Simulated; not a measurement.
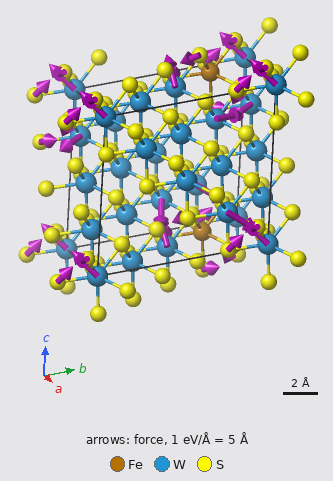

Starting geometry of a defect cell of composition FeW$_{15}$S$_{32}$ with the computed forces as purple arrows. The picture is a ball-and-stick view of the cell of the calculation, seen slightly off an axis.

Case: Fe on a W site (a), charge +0, atoms relaxed at the host's cell.

These are results of DFT PBE, scalar-relativistic, plane waves, PAW, not measurements. (plane-wave cutoff 420 eV; k-point mesh 2 × 2 × 2; occupations gaussian; smearing width 0.01 eV; mesh shifted by (0.5, 0.5, 0.5); collinear spin; atoms relaxed in a fixed cell; force threshold 0.025 eV/Å; at most 45 steps)

Question: Is this structure relaxed? If not, where do the atoms go?

Answer: It isn't relaxed: the largest force vector, on W atoms, is 0.44 eV/Å. The final displacements have little in common with the starting forces (cosine between the two patterns 0.24). The largest moves, 0.10 Å, are those of S atoms. Largest moves by element: S 0.10 Å, Fe 0.09 Å, W 0.02 Å. The cell doesn't change. Some distances before and after: Fe–S 2.420 → 2.260 Å, Fe–S 2.420 → 2.450 Å, W–W 3.188 → 3.209 Å, S–W 2.420 → 2.403 Å. Among the angles between lasting bonds that change: Fe–S–W 82.4° → 86.4°, S–Fe–S 82.4° → 85.4°, S–W–S 81.0° → 78.1°. Over 8 accepted moves (12 points after the start) the energy falls by 0.244 eV per cell of the calculation. Largest force component: 0.44 eV/Å at the start, 0.025 eV/Å at the end. The line search rejected the trial steps at points 1, 5, 7 of the run, counted from 0. 1 step only repeated the SCF at the same geometry. The run took 40 min on 4 threads of Arm Neoverse N1 (shared host), peak memory 4.7 GiB.
